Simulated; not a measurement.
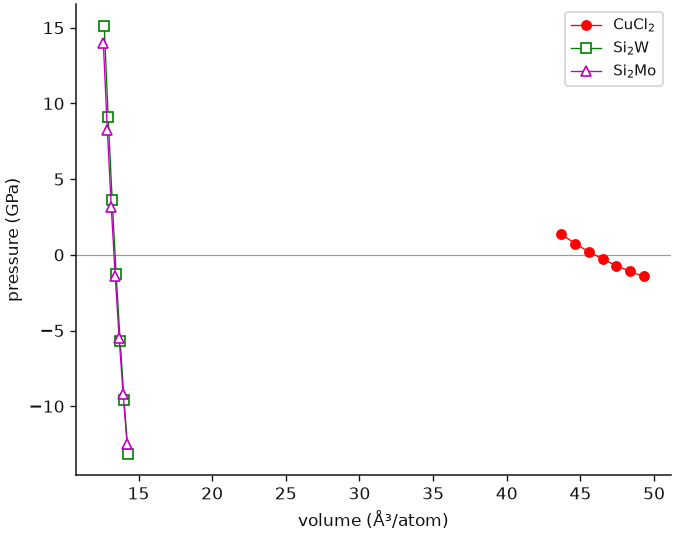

Computed with an electronic-structure code: all-electron LAPW DFT, no spin polarisation; energies at scaled volumes of the given cell, shape and fractions fixed, counted from the fit's minimum, third-order Birch-Murnaghan fit. Level: r2SCAN.

```tsv
setting	value
occupations	Fermi–Dirac
smearing width	0.05 eV
potentials	all electron LAPW, scalar relativistic
```

Pressure against volume, with one curve for each compound, for CuCl₂, Si₂Mo and Si₂W (all in space group I4/mmm (No. 139)).

Settings that differ: CuCl2: k mesh 8×8×8; Si2W: k mesh 12×12×12; Si2Mo: k mesh 12×12×12.

The fitted equilibrium volumes, smallest first, are Si₂Mo 13.330, Si₂W 13.405, CuCl₂ 45.942 Å³/atom. The fitted bulk moduli, smallest first, are CuCl₂ 24.0, Si₂Mo 222.8, Si₂W 237.1 GPa. For CuCl₂, the pressure falls from 1.35 GPa at volume 43.71 Å³/atom to −1.43 GPa at 49.29 Å³/atom, and changes sign near 45.96 Å³/atom. For Si₂W, the pressure falls from 15.13 GPa at volume 12.67 Å³/atom to −13.13 GPa at 14.29 Å³/atom, and changes sign near 13.41 Å³/atom. For Si₂Mo, the pressure falls from 13.96 GPa at volume 12.61 Å³/atom to −12.48 GPa at 14.22 Å³/atom, and changes sign near 13.33 Å³/atom.

Keep in mind: the atomic fractions, and in a volume scan the shape, are frozen while scaling, which makes layered, chain and framework solids too stiff.

Cost: 3 timed runs behind this (r2SCAN equation of state; inputs of 3 atoms) took 62 s to 6.1 min of wall time each, on 2 threads of various AMD EPYC and Intel Xeon processors. The hosts were shared, and the program was a development build.
